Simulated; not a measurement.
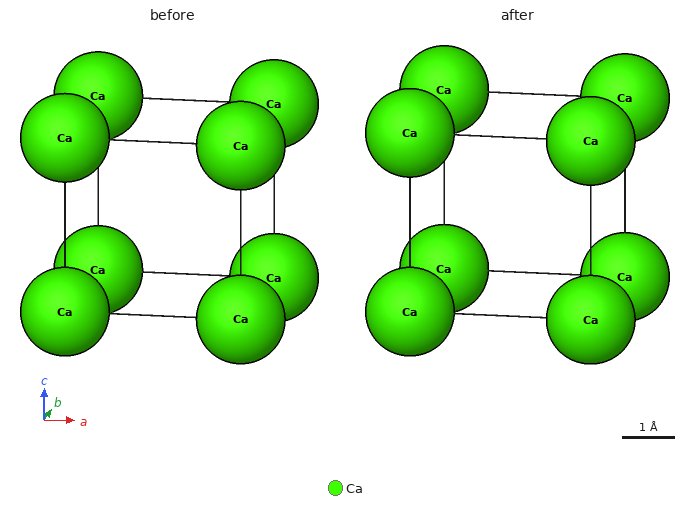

Left: a symmetric starting cell of Ca. Right: the same structure after one change, at the same scale. The picture is a spheres-only view of the cell of the calculation, seen slightly off an axis.

Method: DFT PBE, scalar-relativistic, plane waves, PAW. (plane-wave cutoff 420 eV; k-point mesh 12 × 12 × 12; occupations gaussian; smearing width 0.1 eV; no spin polarisation)

> Which change leads from the left to the right?

All lengths are scaled by +2.9 % (volume +8.8 %), the atoms keeping their fractional coordinates. No relaxation follows. The starting cell wasn't computed here and needn't be at equilibrium, so the pressure needn't be due to the change alone.

> What does the change do?

The pressure is −0.6 GPa (not all of it need come from the change, since the unchanged cell can be under pressure at this level too). All forces vanish by symmetry. Among the bonded contacts that change: Ca–Ca 3.489 → 3.588 Å. The space group stays Pm-3m (No. 221).

Cost: the PBE single point behind this needed 4.8 s on one thread (processor not recorded). Command: `dft run input.yaml --threads 1 --pin off --max-ram 1331MiB --backend cpu --events-out ev --progress --plain --runs-dir out`. The program was a development build.
